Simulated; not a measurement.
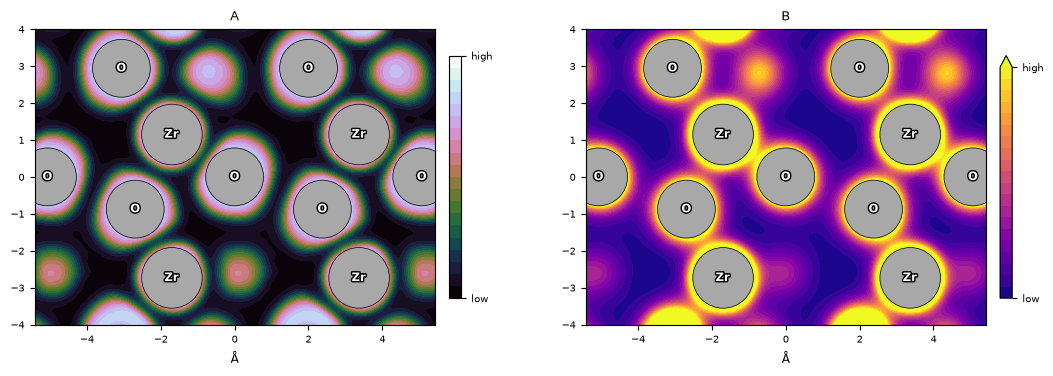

ZrO2: 2 fields on the (101) plane of the conventional cell, with unlabelled colour scales. Grey discs cover the atomic cores.

Space group Pca2₁; computed pressure about 6 GPa in this cell.

Computed with an electronic-structure code, Kohn-Sham DFT of a periodic cell, PBE, built-in PAW.

Input file:

```
crystal:
  lattice:
    - [5.26, 0.0, 0.0]
    - [0.0, 5.068, 0.0]
    - [0.0, 0.0, 5.077]
  atoms:
    - { symbol: Zr, position: [0.53, 0.733, 0.25] }
    - { symbol: Zr, position: [0.47, 0.267, 0.75] }
    - { symbol: Zr, position: [0.03, 0.267, 0.25] }
    - { symbol: Zr, position: [0.97, 0.733, 0.75] }
    - { symbol: O, position: [0.729, 0.463, 0.5] }
    - { symbol: O, position: [0.271, 0.537, 0.0] }
    - { symbol: O, position: [0.229, 0.537, 0.5] }
    - { symbol: O, position: [0.771, 0.463, 0.0] }
    - { symbol: O, position: [0.861, 0.932, 0.394] }
    - { symbol: O, position: [0.139, 0.068, 0.894] }
    - { symbol: O, position: [0.361, 0.068, 0.394] }
    - { symbol: O, position: [0.639, 0.932, 0.894] }
hamiltonian:
  xc: pbe
  pseudopotentials: { kind: paw }
kpoints:
  mp_grid: { grid: [4, 4, 4] }
  band_path:
    path:
      - [[0.0, 0.0, 0.0], [0.0, 0.5, 0.0], [0.0, 0.5, 0.5], [0.0, 0.0, 0.5], [0.0, 0.0, 0.0], [0.5, 0.0, 0.0], [0.5, 0.5, 0.0], [0.5, 0.5, 0.5], [0.5, 0.0, 0.5], [0.5, 0.0, 0.0]]
      - [[0.0, 0.0, 0.5], [0.5, 0.0, 0.5]]
      - [[0.5, 0.5, 0.0], [0.0, 0.5, 0.0]]
      - [[0.0, 0.5, 0.5], [0.5, 0.5, 0.5]]
    npoints: 10
scf:
  occupations: { method: fermi_dirac, width: 0.05 }
  n_extra_bands: 30
output:
  forces: true
  stress: true
  eigenvalues: true
  fatbands: true
  write_density: true
  write_potential: true
  elf: true
  volumetric_format: npy
```

Command:

```sh
dft run input.yaml --threads 4 --pin off --max-ram 11264MiB --backend cpu --events-out ev --progress --plain --runs-dir out
```

Below, planes, directions and counts refer to the conventional cell (a = 5.26 Å, b = 5.07 Å, c = 5.08 Å, α = 90.00°, β = 90.00°, γ = 90.00°).

> Which field does each panel show? The fields are: electron localisation function and valence pseudo-density.

Panel A: electron localisation function. Panel B: valence pseudo-density. From the grid: Zr–O (2.05 Å): the density is about 0.76 e/Å³ at the midpoint; the ELF peaks at about 0.85 in the valence shell of O, 0.6 Å from its nucleus, and drops to about 0.25 between the two atoms; no localised pair shows between them. Zr–O (2.11 Å): the density is about 0.66 e/Å³ at the midpoint; the ELF peaks at about 0.85 in the valence shell of O, 0.6 Å from its nucleus, and drops to about 0.20 between the two atoms: no shared electron pair shows on this line.

Timing: a run of the PBE band structure behind this (12 atoms in its input) took 60 s on 4 threads of Arm Neoverse V1, with a peak memory of 1 GiB. The host was shared, and the program was a development build.
